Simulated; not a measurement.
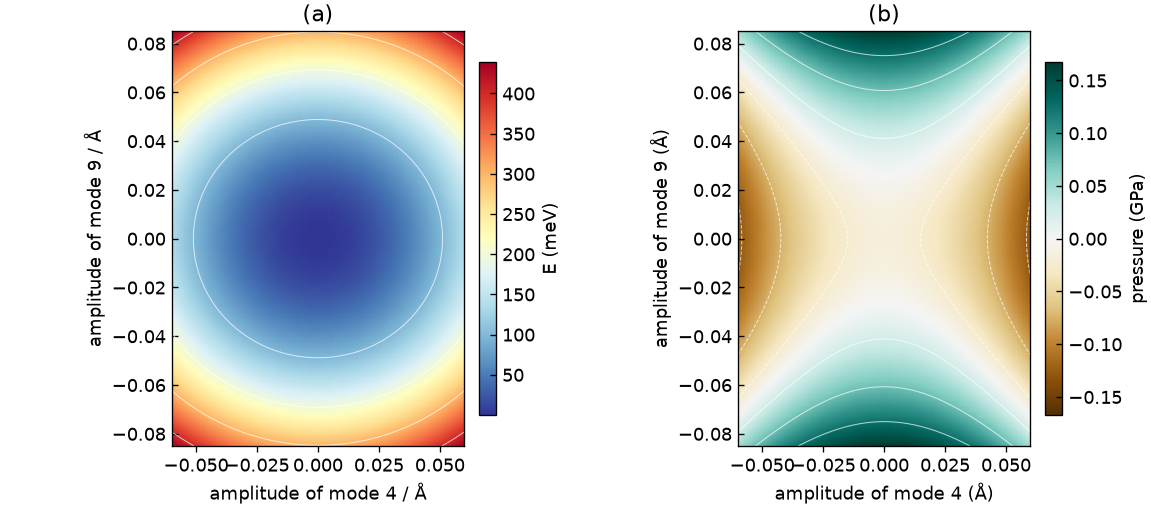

BN (P6_3mc, No. 186; 8 atoms in the cell). The energy is mapped over two normal modes frozen in (zone-centre modes of the 8-atom cell of this scan, which folds in the wave vector (0, 1/2, 1/2) of the primitive cell). First axis: amplitude of mode 4 (472 cm⁻¹), largest displacement. Second axis: amplitude of mode 9 (616 cm⁻¹), largest displacement. Nothing is relaxed (the cell and all other modes fixed). The grid has 7 × 7 points; 16 points were computed and 33 follow by symmetry. Points are written as (first, second). Energies are in meV per cell, from the lowest grid point. Level of theory: DFT PBE, scalar-relativistic, plane waves, PAW. Settings: cutoff 520 eV, k-mesh 10×10×10, gaussian smearing 0.05 eV, no spin polarisation.

Panel (a) is the energy; panel (b) is the computed pressure, in GPa.

Drawn: a smooth colour map with a few white contour lines. Between grid points the surface is interpolated.

**How does the pressure vary over the map, and what is it at the lowest grid point?**

It runs from −0.13 GPa at (−0.06 Å, 0.000 Å) to 0.17 GPa at (0.00 Å, −0.085 Å). At the lowest grid point, (0.00 Å, 0.000 Å), it is −0.02 GPa.

```tsv
second ↓, first →	−0.06	−0.04	−0.02	0.00	0.02	0.04	0.06
0.085	0.05	0.11	0.15	0.17	0.15	0.11	0.05
0.057	−0.05	0.01	0.05	0.06	0.05	0.01	−0.05
0.028	−0.11	−0.05	−0.01	0.00	−0.01	−0.05	−0.11
0.000	−0.13	−0.07	−0.03	−0.02	−0.03	−0.07	−0.13
−0.028	−0.11	−0.05	−0.01	0.00	−0.01	−0.05	−0.11
−0.057	−0.05	0.01	0.05	0.06	0.05	0.01	−0.05
−0.085	0.05	0.11	0.15	0.17	0.15	0.11	0.05
```

PAW datasets: the set soft_1.

Cost: the run behind this (8 atoms in its input) needed 15 min (wall time) on 2 threads of Arm Neoverse N1. Command: `dft run input.yaml --threads 2 --pin off --max-ram 4096MiB --backend cpu --events-out ev --progress --plain --runs-dir out`. The host was shared with other jobs. The program was a development build.
